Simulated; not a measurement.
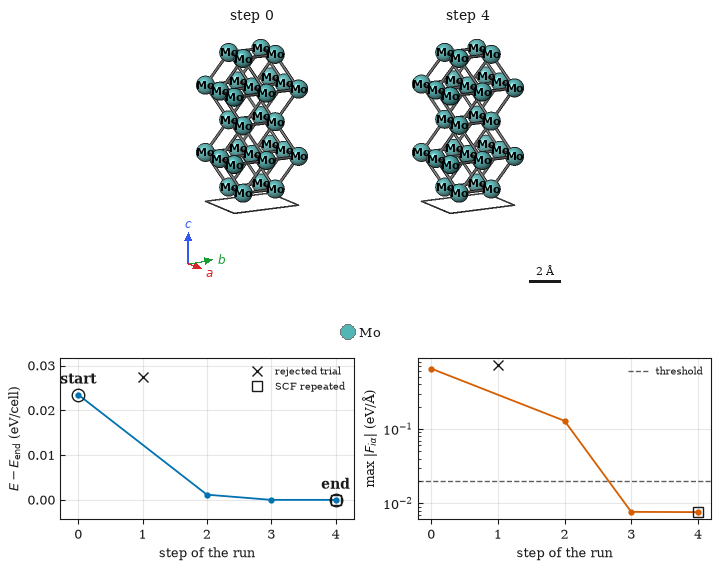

First and last geometry of a constrained relaxation of a slab of composition Mo, with the history of the run. The picture is a ball-and-stick view of the 2 × 2 repeat of the cell, outlined in the plane, without the vacuum, seen slightly off an axis.

The slab is the (1 1 0) face of Mo. The run lets the atoms move in a fixed cell, from this start: the (1 1 0) slab of Mo, cut from the database cell, not relaxed. 2 atoms are held fixed.

Computed with Kohn-Sham DFT of a periodic cell, PBE, JTH PAW.

Input file:
```yaml
crystal:
  lattice:
    - [2.7210518187, 0.0, 0.0]
    - [-0.9070172729, 2.5654322573, 0.0]
    - [0.0, 0.0, 23.886918026]
  atoms:
    - { symbol: Mo, position: [0.5, 0.5, 0.3139793921] }
    - { symbol: Mo, position: [0.0, 0.0, 0.406989696] }
    - { symbol: Mo, position: [0.5, 0.5, 0.5] }
    - { symbol: Mo, position: [0.0, 0.0, 0.593010304] }
    - { symbol: Mo, position: [0.5, 0.5, 0.6860206079] }
hamiltonian:
  xc: pbe
  pseudopotentials: { kind: paw, source: jth }
kpoints:
  mp_grid: { grid: [10, 10, 1] }
scf:
  occupations: { method: fermi_dirac, width: 0.05 }
output:
  forces: true
  eigenvalues: true
relax:
  f_tol: 0.02
  max_steps: 40
  constraints: [{ sites: [0, 1] }]
efield:
  axis: 3
  dipole_correction: true
  ramp_width: 0.04
```

Launched with:
```bash
dft run input.yaml --threads 4 --pin off --max-ram 11264MiB --backend cpu --events-out ev --progress --plain --runs-dir out
```

> Read the history and describe the run.

It converged. The atom that moves furthest is a Mo atom (0.074 Å along the normal (+c)). The cell doesn't change. Among the contacts that change: Mo–Mo 2.721 → 2.664 Å, Mo–Mo 2.721 → 2.754 Å. After 2 accepted moves (4 points after the start) the energy has fallen by 23.5 meV per cell of the calculation. Largest force component left free by the constraints: 0.65 eV/Å at the start, 0.0076 eV/Å at the end. The line search rejected the trial step at point 1 of the run, counted from 0. 1 step only repeated the SCF at the same geometry. At step 1 the optimiser overshot: the energy rose above the start, and later steps came back.

```
step  E − E(0), meV/atom  largest force component, eV/Å                         note
   0                0.00                         0.6500                             
   1                0.77                         0.7239                     rejected
   2               -4.47                         0.1288                             
   3               -4.70                         0.0077                             
   4               -4.70                         0.0076  same geometry, SCF repeated
```

Time and hardware: the PBE relaxation behind this (5 atoms in its input) needed 3.5 min (wall time) on 4 threads of Arm Neoverse V2, with a peak memory of 2.8 GiB. The host was shared with other jobs. The program was a development build.
